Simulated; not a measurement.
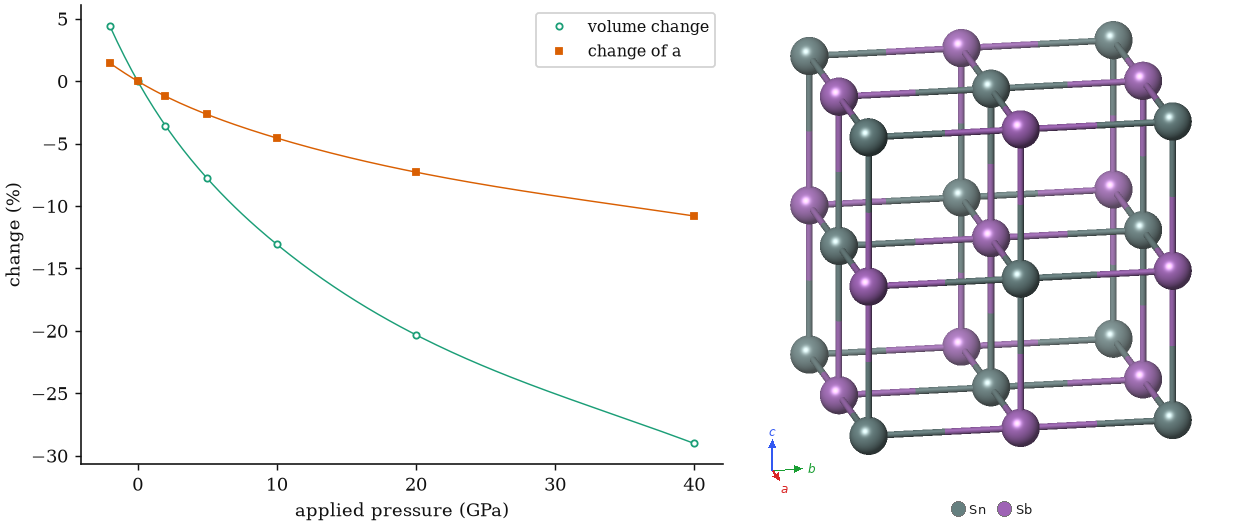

Volume change and change of a against applied pressure for SnSb, space group Fm-3m (No. 225). The conventional cell is drawn beside the plot.

The change of b equals the change of a; the change of c equals the change of a.

The volume change falls from 4.42 % at applied pressure −2 GPa to −29.02 % at 40 GPa. The change of a falls from 1.45 % at applied pressure −2 GPa to −10.80 % at 40 GPa. The solid is metallic at every point.

Computed with an electronic-structure code: volume, enthalpy and cell of a crystal along a series of hydrostatic pressures at zero temperature, keeping its symmetry; changes are against the given cell; the k mesh follows the cell and the gap; plane waves with PAW datasets, Γ-centred k mesh. Level: PBE, no spin polarisation.

wave cutoff 420 eV; occupations Gaussian; k mesh at zero pressure 12×12×12; smearing width at zero pressure 0.1 eV.

Starting cell:
```cif
data_structure
_symmetry_space_group_name_H-M 'P 1'
_symmetry_Int_Tables_number 1
_cell_length_a 4.3773
_cell_length_b 4.3773
_cell_length_c 4.3773
_cell_angle_alpha 60.000
_cell_angle_beta 60.000
_cell_angle_gamma 60.000
_cell_volume 59.31
loop_
_atom_site_label
_atom_site_type_symbol
_atom_site_fract_x
_atom_site_fract_y
_atom_site_fract_z
_atom_site_occupancy
Sn1 Sn 0.00000 0.00000 0.00000 1
Sb1 Sb 0.50000 0.50000 0.50000 1
```

Timing: 7 timed runs behind this (inputs of 2 atoms) took 11 to 18 s of wall time each (median 13 s), on one thread of Intel Xeon Platinum 8375C (Ice Lake), where recorded. Of these: PBE cell relaxation, 13 s. Some hosts were shared, so the times are rough. The program was a development build.
